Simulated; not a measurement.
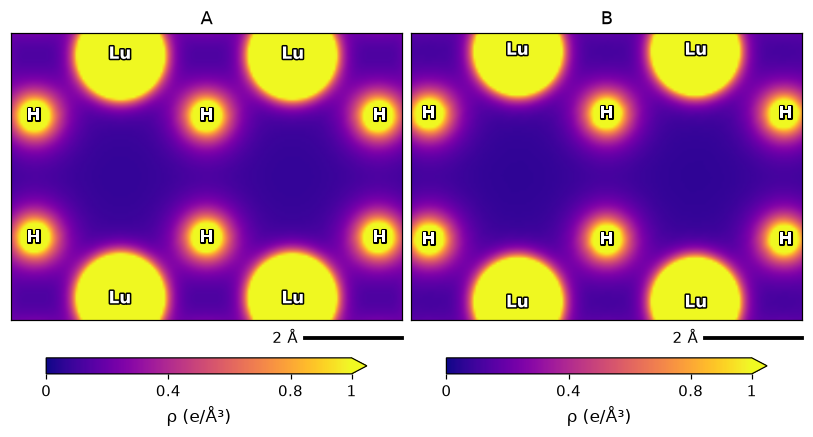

LuH$_{2}$. The valence pseudo-density of two cells that differ in size, on the (101̄) plane of each (indices in the axes of the calculation cell), at one length scale and on one colour scale; one has 10.5 and the other 11.6 Å³ an atom.

Computed with DFT PBE, scalar-relativistic, plane waves, PAW.

Which is the denser cell? Describe the effect of the change.

Panel A is the smaller cell, by 9 % in volume. From the larger cell to the smaller, the shortest Lu–H contact goes from 2.24 to 2.17 Å, and the density at its midpoint from 0.33 to 0.39 e/Å³; the pressure goes from −7 to 0.0 GPa.

Timing: of two timed runs behind this (PBE single point), the shorter needed 18 s of wall time and the longer 1.8 min, on one thread of AMD EPYC 7571. Shared hosts; development build.
